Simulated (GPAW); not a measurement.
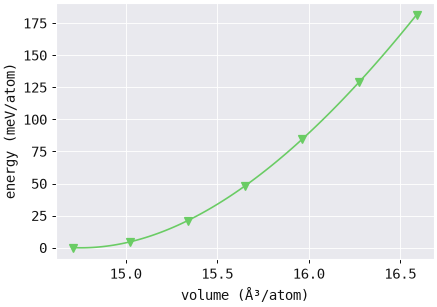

The plot gives the computed energy against volume for Mo₃Ir, space group Pm-3n (No. 223).

Starting cell:
```
Ir Mo
1.0
     5.00278    0.00000    0.00000
     0.00000    5.00278    0.00000
     0.00000    0.00000    5.00278
Ir Mo
2 6
Direct
  0.00000 0.00000 0.00000
  0.50000 0.50000 0.50000
  0.00000 0.50000 0.75000
  0.00000 0.50000 0.25000
  0.75000 0.00000 0.50000
  0.25000 0.00000 0.50000
  0.50000 0.75000 0.00000
  0.50000 0.25000 0.00000
```

How it was computed, with GPAW 26.7.0: PAW DFT in plane waves, on a grid or in atomic orbitals, no spin polarisation; energies at scaled volumes of the given cell, shape and fractions fixed, counted from the fit's minimum, third-order Birch-Murnaghan fit. Level: LDA.

| setting | value |
| --- | --- |
| k mesh | 5×5×5 |
| occupations | Fermi–Dirac |
| smearing width | 0.05 eV |
| potentials | GPAW PAW data sets (gpaw data 1.2.1) |
| wave cutoff | 600 eV |
| program settings | basis pw |

From this curve and the settings, what does the calculation give for the pressure at the same points?

The pressure falls from 0.83 GPa at volume 14.71 Å³/atom to −28.63 GPa at 16.59 Å³/atom, and changes sign near 14.75 Å³/atom.

```csv
volume (Å³/atom),pressure (GPa)
14.71,0.83
15.03,-5.61
15.34,-11.35
15.65,-16.46
15.96,-21.01
16.28,-25.05
16.59,-28.63
```

Caveats: the fit and the printed pressures may not fully agree, or the minimum may lie near the end of the range.

The LDA equation of state behind this (8 atoms in its input) took 12 min on one thread of Arm Neoverse V2. The host was shared with other jobs.
